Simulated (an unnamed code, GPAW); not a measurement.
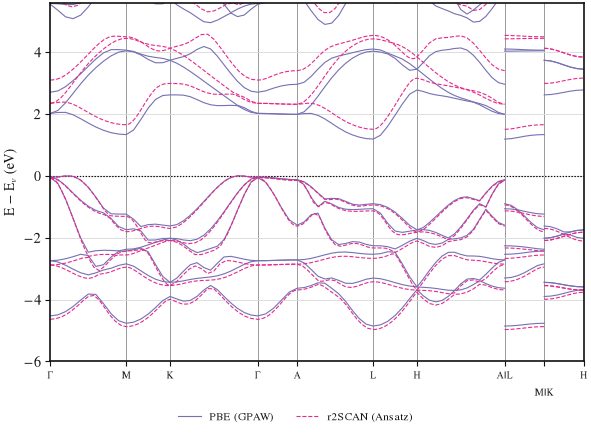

Band structures of CdI2-type HfS2, space group P-3m1, 3 atoms in the cell (a = 3.640 Å, c = 6.056 Å (hexagonal axes)), by two methods on the same cell. Each is counted from its own valence-band top.

**How do the methods compare?**

PBE (GPAW) gives a gap of 1.19 eV along the path and r2SCAN (unnamed code) gives a gap of 1.50 eV along the path.

Settings. PBE (GPAW): GPAW PAW data sets (gpaw-data 1.2.1), no spin polarisation, no spin-orbit coupling, 6×6×3 k mesh, Fermi-Dirac smearing of 0.05 eV (GPAW 26.7.0). r2SCAN (unnamed code): unnamed-code PAW, no spin polarisation, no spin-orbit coupling, 8×8×5 k mesh, 500 eV cutoff, Fermi-Dirac smearing of 0.05 eV (unnamed code).

The two runs differ in program as well. Spin-orbit coupling is left out, which matters for Hf. LDA, GGA and most meta-GGA functionals understate gaps. The cell is a database's computed one. r2SCAN (unnamed code): the PAW data sets were made with another functional.

Wall times with 3 atoms in the input: r2SCAN band structure in the unnamed code, 30 s on 2 threads of Intel Xeon at 2.5 GHz (Skylake/Cascade Lake). Time covers all that its run computed. The hosts were shared with other jobs. The unnamed code was a development build.
